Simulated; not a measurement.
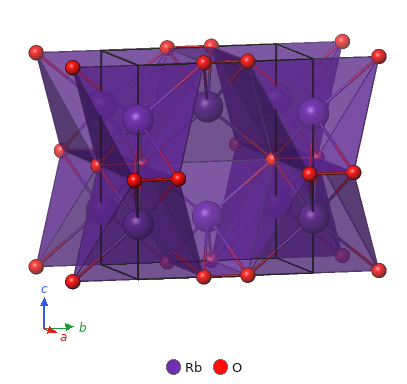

We look at a polyhedral model of the crystal slightly off an axis. The parallelepiped is the conventional unit cell. Some neighbours outside the box are added.

RbO, space group Immm (No. 71), a = 4.180 Å, b = 5.988 Å, c = 7.064 Å, α = 90.00°, β = 90.00°, γ = 90.00°. It goes back to a structure listed in the Materials Project. Earlier steps of the study may have refined or changed the cell and positions. It was run through an electronic-structure code as a DFT input.

This one geometry was computed with an electronic-structure code (DFT, plane waves, PAW) at six levels of theory: HSE06, PBE0, LDA, PBE with spin-orbit coupling, r2SCAN and PBE. It was relaxed beforehand with r2SCAN.

> Which level gives the highest pressure at this volume, and what does that say about its equilibrium volume?

Highest: PBE with spin-orbit coupling (1.6 GPa) and PBE (1.6 GPa), which points to the largest equilibrium volume. Lowest, with the smallest volume: LDA (-3.3 GPa). Levels within 0.5 GPa of each other can't be told apart.

> How does the band gap change with the level of theory?

LDA: a gap of 1.61 eV, indirect; PBE: a gap of 1.86 eV, indirect; PBE with spin-orbit coupling: a gap of 1.87 eV, indirect; r2SCAN: a gap of 2.25 eV, indirect; HSE06: a gap of 3.39 eV, indirect; PBE0: a gap of 4.15 eV, indirect.

> Collect the results in a table.

| level | cutoff (eV) | k-mesh of the run's cell | gap (eV) | pressure (GPa) |
| --- | --- | --- | --- | --- |
| HSE06 | 420 | 6×6×6 | 3.39 | 0.0 |
| PBE0 | 420 | 6×6×6 | 4.15 | 0.0 |
| LDA | 420 | 8×8×8 | 1.61 | -3.3 |
| PBE with spin-orbit coupling | 420 | 8×8×8 | 1.87 | 1.6 |
| r2SCAN | 500 | 8×8×8 | 2.25 | 0.0 |
| PBE | 420 | 8×8×8 | 1.86 | 1.6 |

Gaps are taken on the k-mesh, the band path or extra points of each run.

Time and hardware: 6 timed runs behind this (inputs of 4 atoms) needed 4.3 s to 4.6 min of wall time each (median 24 s), on 2 threads of Intel Xeon Platinum 8488C (Sapphire Rapids). Of these: LDA single point, 4.3 s; PBE band structure, 7.2 s; r2SCAN single point, 13 s; HSE06 single point, 4.5 min; PBE0 single point, 4.6 min. Launch command: `dft run input.yaml --threads 2 --pin off --max-ram 2211MiB --backend cpu --events-out ev --progress --plain --runs-dir out`. The times give a sense of scale, and aren't a controlled comparison. The hosts were shared, and the program was a development build.
